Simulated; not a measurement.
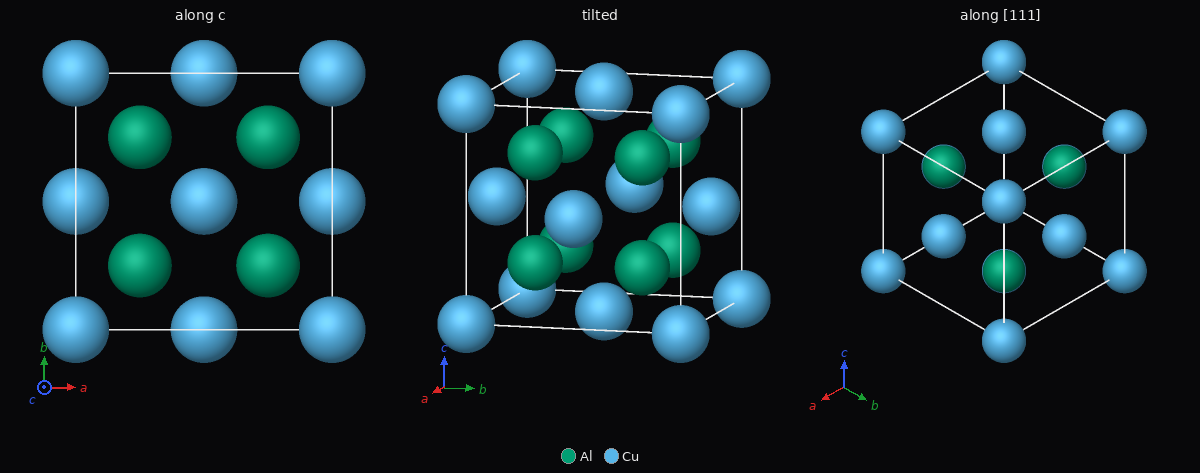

Spheres-only representation of a periodic structure, projected along the c axis, slightly off an axis and along [111]. The parallelepiped is the conventional unit cell.

Q: Count the atoms and give the formula.

A: Al2Cu. The cell holds 8 Al, 4 Cu, counting shared atoms by their share.

Q: What kind of lattice is this?

A: Face-centred cubic.

Q: Which of the 230 space groups is it?

A: Fm-3m (No. 225), with Al on 8c and Cu on 4a.

Q: Name the structure type.

A: Fluorite (CaF₂ type).

The structure was taken from a structure based on an entry of the Materials Project. Earlier steps of the study, as a rule a relaxation of our own, may have changed the cell and positions, so they can lie some per cent off the listed ones. The program was used for an electronic-structure calculation on it.

A run of the r2SCAN single point behind this (3 atoms in its input) took 9.9 s on 2 threads of Intel Xeon Platinum 8488C (Sapphire Rapids), with a peak memory of 0.68 GiB. The host was shared, so the time is rough. The program was a development build.
